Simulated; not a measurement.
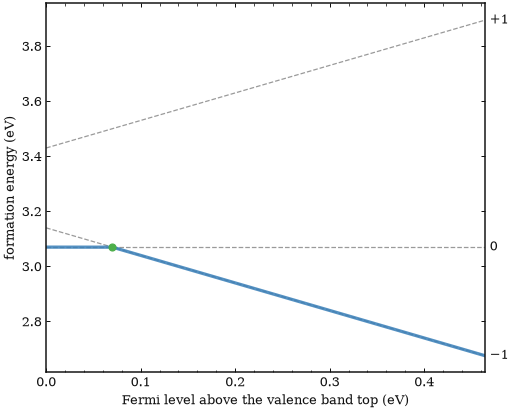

The figure shows the formation energy of each charge state against the Fermi level for substitution (removed Si, added V) in Si. The thick line follows the lowest charge state; the axis spans the host's computed gap.

The given structure:
```yaml
crystal:
  lattice:
    - [0.00000, 2.71690, 2.71690]
    - [2.71690, 0.00000, 2.71690]
    - [2.71690, 2.71690, 0.00000]
  atoms:
    - { symbol: Si, position: [0.25000, 0.25000, 0.25000] }
    - { symbol: Si, position: [0.00000, 0.00000, 0.00000] }
```

Computed with an electronic-structure code: charge states of a point defect in a periodic supercell, each relaxed, energies over the elements' standard states with the Fermi level at the host's valence band top, point-charge and potential alignment terms added, no band filling term, levels over that top; plane waves with PAW datasets; energies extrapolated to zero smearing. Level: PBEsol, allowed.

- host atoms in supercell: 32
- wave cutoff: 420 eV
- k mesh: 3×3×3
- occupations: Gaussian
- smearing width: 0.02 eV
- k shift: (0, 0, 0) (mesh steps)
- start displacement: 0.05 Å
- defect kind: substitution
- removed element: Si
- added element: V
- defect place: (0.25, 0.25, 0.25) (fraction of the host cell vector)
- host gap: 0.464 eV
- static dielectric xx yy zz: (13.29, 13.29, 13.29)

### At which Fermi levels does the stable charge change?

The stable charge changes at 0.07 eV (0/−1) above the valence band top.

### Which charge is stable in p-type, intrinsic and n-type conditions?

Of the charges run, the lowest is 0 at the valence band top, −1 at mid-gap and −1 at the conduction band bottom, 0.46 eV higher.

Keep in mind: a crossing between the sampled k points may be missed; charged cell in a neutralising background; coarse k mesh; narrow smearing for a metal; odd k mesh can miss points on the zone edge; potential alignment in doubt; random start near the defect, other minima possible; small supercell; starting moments lost.

The computed values:

```
charge  formation energy with the Fermi level at the valence band top (eV)
    +1                                                                3.43
     0                                                                3.07
    -1                                                                3.14
```

Wall time of the runs with 32 atoms in the input: PBEsol single point, 5.3 s on 4 threads of Arm Neoverse V2; PBEsol relaxation (3 runs), 3.7 to 5.7 min each on 4 threads of virtual AMD Turin (Zen 5). Launch command of the longest: `dft run input.yaml --threads 4 --pin off --max-ram 10240MiB --backend cpu --events-out ev --progress --plain --runs-dir out`. Each time covers all that its run computed. The machines were shared with other jobs. The program was a development build.
